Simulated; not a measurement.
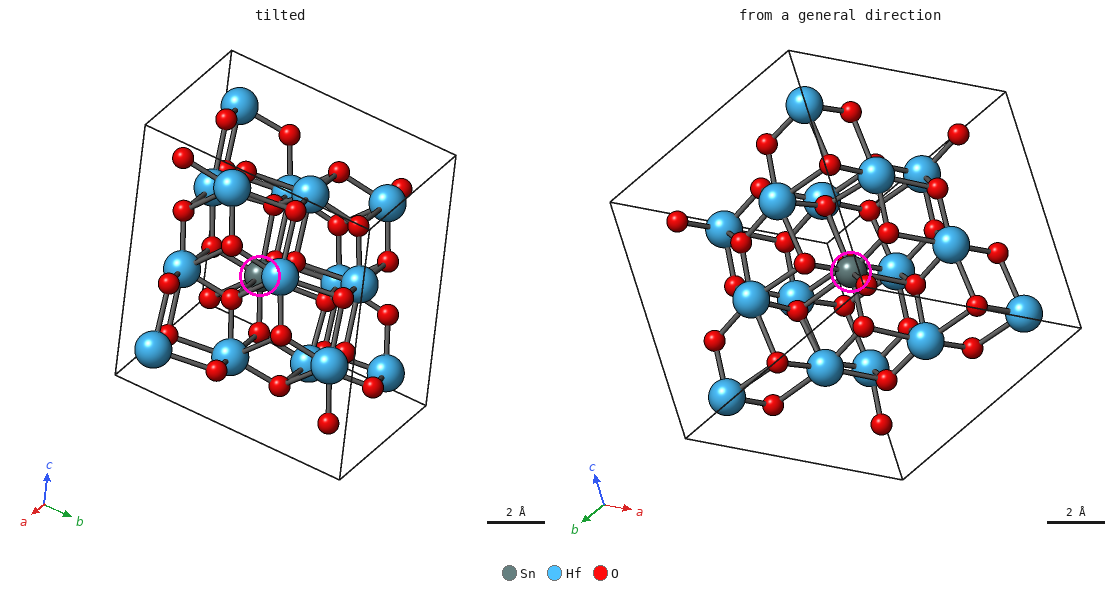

View slightly off an axis and from a general direction, drawn as a ball-and-stick model. The supercell is drawn as a box. The host is HfO$_{2}$, in a cell of 48 sites, and the cell is neutral. A ring marks the defect's site.

Question: Spot the defect.

Answer: Tin on a hafnium site (a substitutional impurity). It is bonded to eight O in a distorted cubic arrangement at about 2.0 to 2.6 Å. Not all metal-metal contacts are counted.

The atoms were relaxed in the host's cell with the program, DFT PBE, scalar-relativistic, plane waves, PAW.

Time and hardware: the PBE relaxation behind this (48 atoms in its input) took 6 min of wall time on 4 threads of Arm Neoverse V1, with a peak memory of 3 GiB. The machine was shared, and the program was a development build.
